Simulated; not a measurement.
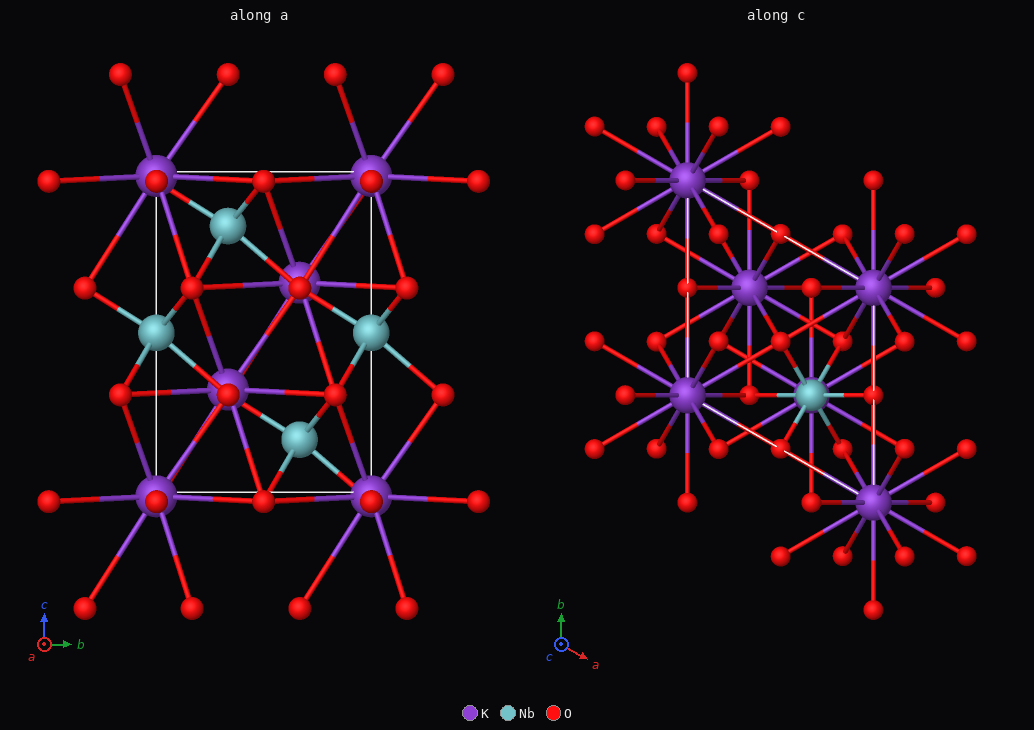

An orthographic ball-and-stick view of the structure, along the a axis and along the c axis. Lines trace the edges of the conventional unit cell. A few atoms beyond the faces are included.

KNbO3, space group R3m (No. 160), a = 5.72 Å, b = 5.72 Å, c = 7.39 Å, α = 90.00°, β = 90.00°, γ = 120.00°.

Computational set-up: DFT PBE, scalar-relativistic, plane waves, PAW, E_cut = 420 eV, k-points about 0.17 Å⁻¹ apart, Gaussian smearing of 0.05 eV, no spin polarisation.

Is it conducting or gapped at this level?

Answer. A semiconductor at this level, with a gap of 2.09 eV on the k-mesh (the true edges may lie between mesh points, so the gap can be somewhat smaller).

State the hydrostatic pressure.

Answer. The computed pressure is -7.3 GPa (stretched: it would shrink). The stress isn't hydrostatic: its largest component is 12.1 GPa in size.

Its origin is a structure listed in the Materials Project. The cell was then strained or its atoms displaced on purpose. It went into a calculation with the program.

At this level of theory the cell isn't at rest (stretched, at -7 GPa and forces up to 0.9 eV/Å), so its distances can differ from those at equilibrium, the more so the softer the solid.

Cost: the PBE single point behind this (5 atoms in its input) needed 6.7 s of wall time on one thread (processor not recorded). The command was `dft run input.yaml --threads 1 --pin off --max-ram 1228MiB --backend cpu --events-out ev --progress --plain --runs-dir out`. The program was a development build.
